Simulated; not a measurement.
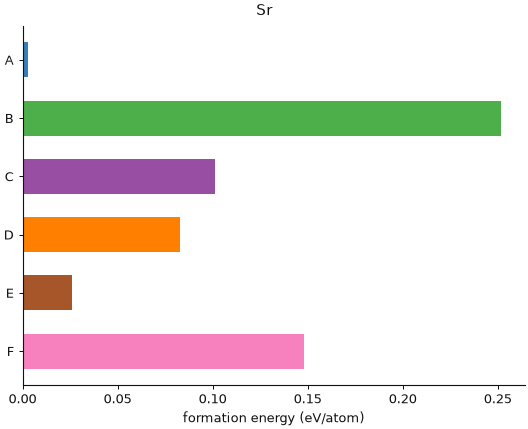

Plotted: formation energies of the crystals made by putting other elements on the sites of Sr for Sr, space group Im-3m (No. 229). The labels are replaced by letters. In alphabetical order the cases are: Be; Cd; Mg; Mn; Rb; Sn.

Structure:
```xyz
1
Lattice="-2.4048 2.4048 2.4048 2.4048 -2.4048 2.4048 2.4048 2.4048 -2.4048" Properties=species:S:1:pos:R:3 pbc="T T T"
Sr    0.0000    0.0000    0.0000
```

Calculation: elements put in turn on all sites of one element of the given relaxed cell, each crystal relaxed again keeping its symmetry; energy over elements is per atom, over the elements' standard states; plane waves with PAW datasets, Γ-centred k mesh; energies extrapolated to zero smearing. Level: r2SCAN.

wave cutoff 500 eV.

Crystals with magnetic elements were run with spin.

Which letter stands for which element in place of Sr?

Answer. A: Rb (0.0031 eV/atom); B: Sn (0.2516 eV/atom); C: Be (0.1010 eV/atom); D: Cd (0.0829 eV/atom); E: Mg (0.0261 eV/atom); F: Mn (0.1478 eV/atom).

Limits of the calculation: state may not be the lowest.

Cost: 7 timed runs behind this (r2SCAN cell relaxation) needed 12 s to 2.1 min of wall time each (median 27 s), on one thread of Arm Neoverse N1. Launch command: `dft run input.yaml --threads 1 --pin off --max-ram 1331MiB --backend cpu --events-out ev --progress --plain --runs-dir out`. The hosts were shared with other jobs. The program was a development build.
